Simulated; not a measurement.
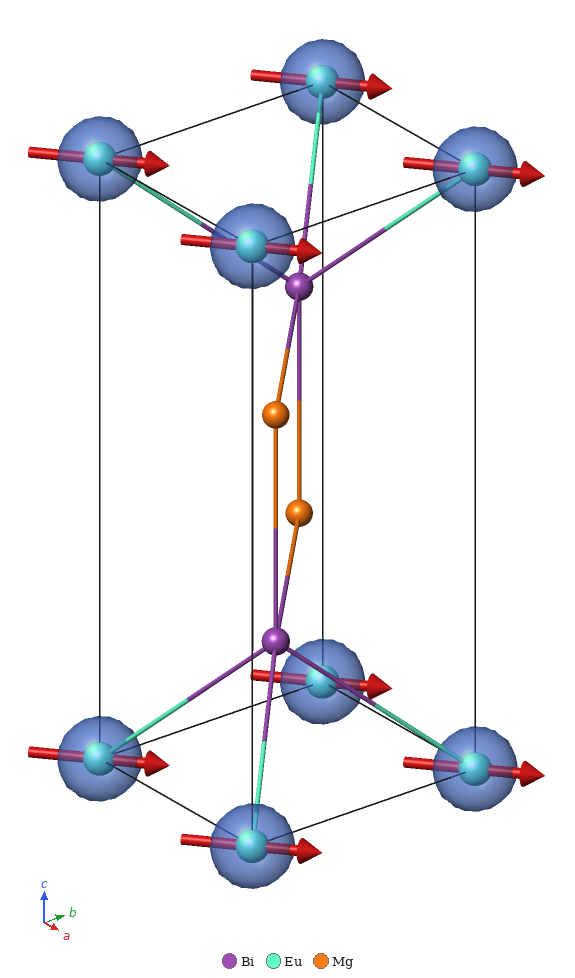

EuMg2Bi2. Isosurface of the size of the magnetisation density at 3 e/Å³ (blue), with the spin moments of the magnetic sites as arrows; seen slightly off an axis.

Space group P-3m1; no Hubbard U on the f states.

All numbers below come from Kohn-Sham DFT of a periodic cell, PBE, spin-orbit coupling, built-in PAW.

The density is the valence pseudo-density of a PAW calculation; it isn't the true density close to the nuclei.

Describe the magnetic structure.

Spin moments: Eu 6.4 μB. There is one magnetic site in the cell.

The PBE band structure with spin-orbit coupling behind this needed 6.2 min of wall time on 2 threads of Arm Neoverse V2. Shared host; development build.
